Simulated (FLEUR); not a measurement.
## Bi: 5 runs along one coordinate

System: Bi (Im-3m, 1 atom in the cell).
Method: Kohn-Sham DFT of a periodic cell, SCAN, all-electron, no spin polarisation (FLEUR MaX-R8.1 (later development tree)).

The 5 runs differ only in the geometry, by an even scaling of the cell at fixed fractional positions. The structure derives from a Materials Project entry.

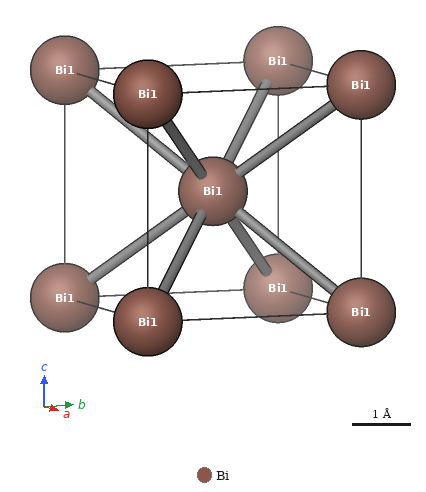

Figure 1. The structure of run 3 (ball-and-stick view of the cell 2 times as large as that of the calculation, set on its symmetry axes, seen slightly off an axis; atoms are numbered from 1 in the order of the input).

## Input of run 3
```
<?xml version="1.0" encoding="UTF-8" standalone="no"?>
<fleurInput fleurInputVersion="0.39">
   <comment>
      Bi                                                                                                  
   </comment>
   <calculationSetup>
      <cutoffs Kmax="4.1" Gmax="12.7" GmaxXC="12.7" numbands="0"/>
      <scfLoop itmax="60" minDistance="0.00001" maxIterBroyd="15" imix="Anderson" alpha="0.05" precondParam="0.0" spinf="2.0" sdNocoIR="T"/>
      <coreElectrons ctail="F" frcor="F" kcrel="0" coretail_lmax="0"/>
      <xcFunctional name="LibXC" relativisticCorrections="F">
         <LibXCName exchange="mgga_x_scan" correlation="mgga_c_scan"/>
         <AuxGGA exchange="117" correlation="130"/>
      </xcFunctional>
      <magnetism jspins="1"/>
      <soc l_soc="F" theta="0.0" phi="0.0" spav="F"/>
      <expertModes spex="0" secvar="F"/>
      <geometryOptimization l_f="F" forcealpha="1.0" forcemix="BFGS" epsdisp="0.00001" epsforce="0.00001"/>
      <ldaU l_linMix="F" mixParam="0.05" spinf="1.0"/>
   </calculationSetup>
   <cell>
      <bzIntegration valenceElectrons="21.0" mode="hist" fermiSmearingEnergy="0.00183747">
         <kPointListSelection listName="default-1"/>
         <!-- k-points included here -->
         <xi:include xmlns:xi="http://www.w3.org/2001/XInclude" href="kpts.xml"> </xi:include>
      </bzIntegration>
      <!-- symmetry operations included here -->
      <xi:include xmlns:xi="http://www.w3.org/2001/XInclude" href="sym.xml"> </xi:include>
      <bulkLattice scale="1.0">
         <bravaisMatrix>
            <row-1>   -3.7443610400225311     3.7443610400225311     3.7443610400225311</row-1>
            <row-2>    3.7443610400225311    -3.7443610400225311     3.7443610400225311</row-2>
            <row-3>    3.7443610400225311     3.7443610400225311    -3.7443610400225311</row-3>
         </bravaisMatrix>
      </bulkLattice>
   </cell>
   <atomSpecies>
      <species name="Bismuth (Bi)" element="Bi" atomicNumber="83">
         <mtSphere radius="2.66" gridPoints="879" logIncrement="0.015"/>
         <atomicCutoffs lmax="11" lnonsphr="8"/>
         <electronConfig flipSpins="F">
            <coreConfig>(1s1/2) (2s1/2) (2p1/2) (2p3/2) (3s1/2) (3p1/2) (3p3/2) (4s1/2) (3d3/2) (3d5/2) (4p1/2) (4p3/2) (5s1/2) (4d3/2) (4d5/2) (4f5/2) (4f7/2)</coreConfig>
            <valenceConfig>(5p1/2) (5p3/2) (6s1/2) (5d3/2) (5d5/2) (6p1/2) (6p3/2)</valenceConfig>
            <stateOccupation state="(6p1/2)" spinUp="0.500000" spinDown="0.500000"/>
            <stateOccupation state="(6p3/2)" spinUp="1.000000" spinDown="1.000000"/>
         </electronConfig>
         <energyParameters s="6" p="6" d="5" f="5"/>
         <lo type="SCLO" l="1" n="5" eDeriv="0"/>
         <lo type="SCLO" l="1" n="5" eDeriv="1"/>
         <lo type="SCLO" l="0" n="6" eDeriv="2"/>
         <lo type="SCLO" l="2" n="5" eDeriv="2"/>
         <lo type="SCLO" l="3" n="5" eDeriv="2"/>
      </species>
   </atomSpecies>
   <atomGroups>
      <atomGroup species="Bismuth (Bi)">
         <relPos label="                   1">.0000000000 .0000000000 .0000000000</relPos>
         <force calculate="T" relaxXYZ="TTT"/>
      </atomGroup>
   </atomGroups>
   <output dos="F" band="F" slice="F">
      <checks vchk="F" cdinf="F"/>
      <bandDOS minEnergy="-.5*Htr" maxEnergy="0.5*Htr" sigma="0.015" storeEVData="T"/>
      <vacuumDOS vacdos="F" integ="F" star="F" nstars="0" locx1="0.0" locy1="0.0" locx2="0.0" locy2="0.0" nstm="0" tworkf="0.0"/>
      <unfoldingBand unfoldBand="F" supercellX="1" supercellY="1" supercellZ="1"/>
      <plotting iplot="0" polar="F">
         <plot TwoD="T" vec1="  1.0  0.0  0.0" vec2="  0.0  1.0  0.0" vec3="  0.0  0.0  1.0" zero="  0.0  0.0  0.0" file="plot"/>
      </plotting>
      <chargeDensitySlicing numkpt="0" minEigenval="0.0" maxEigenval="0.0" nnne="0" pallst="F"/>
      <specialOutput eonly="F"/>
      <moessbauerParams electricFieldGradient="T" isomerShift="T" coreHyperfine="T" valenceHyperfine="T"/>
      <magneticCircularDichroism mcd="F" energyLo="-10.0" energyUp="0.0"/>
   </output>
  <!-- We include the file relax.xml here to enable relaxations (see documentation) -->
  <xi:include xmlns:xi="http://www.w3.org/2001/XInclude" href="relax.xml"> <xi:fallback/> </xi:include>
</fleurInput>
```

Run 2 has the same physical settings and fractional positions; its lattice vectors (Å) are:
```
  -1.954651    1.954651    1.954651
   1.954651   -1.954651    1.954651
   1.954651    1.954651   -1.954651
```

## Results, with one run withheld

```csv
run,volume per atom (Å³),"free energy per atom, from the lowest run given (meV)"
1,29.250,13.78
2,29.872,?
3,31.117,0.00
4,32.362,13.42
5,32.984,25.41
```

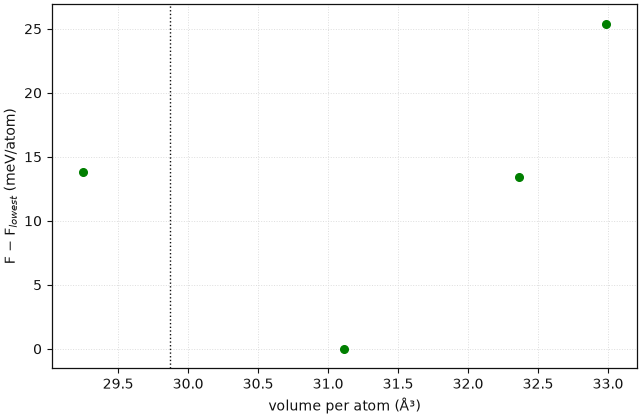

Figure 2. Free energy per atom of the runs given; the dotted line marks run 2.

What should run 2 give?

A quadratic polynomial in V^(−2/3) (the Birch–Murnaghan form), fitted to the 4 runs given, misses them by at most 0.08 meV per atom. With x = V^(−2/3) − 0.10053 Å⁻², it reads F = 1.4752 − 3267.1 x + 1.2117e+06 x² (meV per atom). At run 2 it gives 4.08 meV per atom, and the run itself gives 4.05. The fit has its minimum at 30.752 Å³ per atom, where V d²F/dV² gives 58.2 GPa: the bulk modulus at this level, since symmetry fixes the shape and the positions.

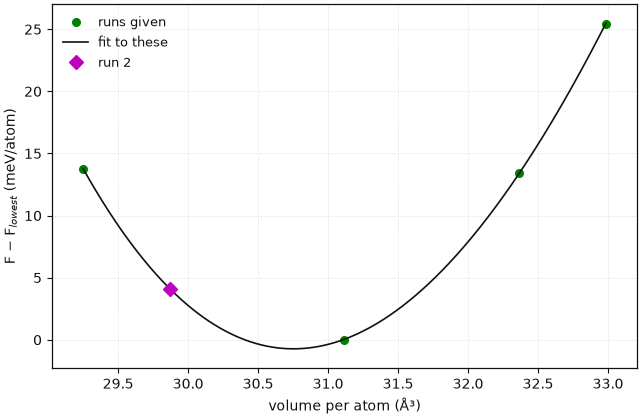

Figure 3. The fit and the withheld run.

## End of the output (run 2)
```
[...]
The functional 'Perdew, Burke & Ernzerhof' is a correlation functional, it belongs to the 'GGA' family and is defined in the reference(s):
[1] J. P. Perdew, K. Burke, and M. Ernzerhof.,  Phys. Rev. Lett. 77, 3865 (1996)
[2] J. P. Perdew, K. Burke, and M. Ernzerhof.,  Phys. Rev. Lett. 78, 1396 (1997)
 Using same functional for VXC and EXC

 Iteration:    13   Distance:       0.00038207 me/bohr^3
The functional 'Hammer, Hansen, and Norskov' is an exchange functional, it belongs to the 'GGA' family and is defined in the reference(s):
[1] B. Hammer, L. B. Hansen, and J. K. Nørskov.,  Phys. Rev. B 59, 7413 (1999)
The functional 'Perdew, Burke & Ernzerhof' is a correlation functional, it belongs to the 'GGA' family and is defined in the reference(s):
[1] J. P. Perdew, K. Burke, and M. Ernzerhof.,  Phys. Rev. Lett. 77, 3865 (1996)
[2] J. P. Perdew, K. Burke, and M. Ernzerhof.,  Phys. Rev. Lett. 78, 1396 (1997)
 Using same functional for VXC and EXC

 Iteration:    14   Distance:       0.00002978 me/bohr^3
The functional 'Hammer, Hansen, and Norskov' is an exchange functional, it belongs to the 'GGA' family and is defined in the reference(s):
[1] B. Hammer, L. B. Hansen, and J. K. Nørskov.,  Phys. Rev. B 59, 7413 (1999)
The functional 'Perdew, Burke & Ernzerhof' is a correlation functional, it belongs to the 'GGA' family and is defined in the reference(s):
[1] J. P. Perdew, K. Burke, and M. Ernzerhof.,  Phys. Rev. Lett. 77, 3865 (1996)
[2] J. P. Perdew, K. Burke, and M. Ernzerhof.,  Phys. Rev. Lett. 78, 1396 (1997)
 Using same functional for VXC and EXC

 Iteration:    15   Distance:       0.00001957 me/bohr^3
The functional 'Hammer, Hansen, and Norskov' is an exchange functional, it belongs to the 'GGA' family and is defined in the reference(s):
[1] B. Hammer, L. B. Hansen, and J. K. Nørskov.,  Phys. Rev. B 59, 7413 (1999)
The functional 'Perdew, Burke & Ernzerhof' is a correlation functional, it belongs to the 'GGA' family and is defined in the reference(s):
[1] J. P. Perdew, K. Burke, and M. Ernzerhof.,  Phys. Rev. Lett. 77, 3865 (1996)
[2] J. P. Perdew, K. Burke, and M. Ernzerhof.,  Phys. Rev. Lett. 78, 1396 (1997)
 Using same functional for VXC and EXC

 Iteration:    16   Distance:       0.00000259 me/bohr^3

 ********************************************************************
 Run finished successfully
 Stop message:
   all done
 ********************************************************************
```

Notes: Spin–orbit coupling is left out, which matters for Bi.

Wall-clock times: SCAN equation of state (4 runs), 23 to 27 s each; SCAN band structure, 28 s. They ran on one thread of AMD EPYC 7R43 (Zen 3). Launch command of the longest: `inpgen -f crystal.txt -profile fastHighL; fleur_MPI; fleur_MPI (bands)`. The times give a sense of scale, and aren't a controlled comparison. The hosts were shared, so the times are rough.
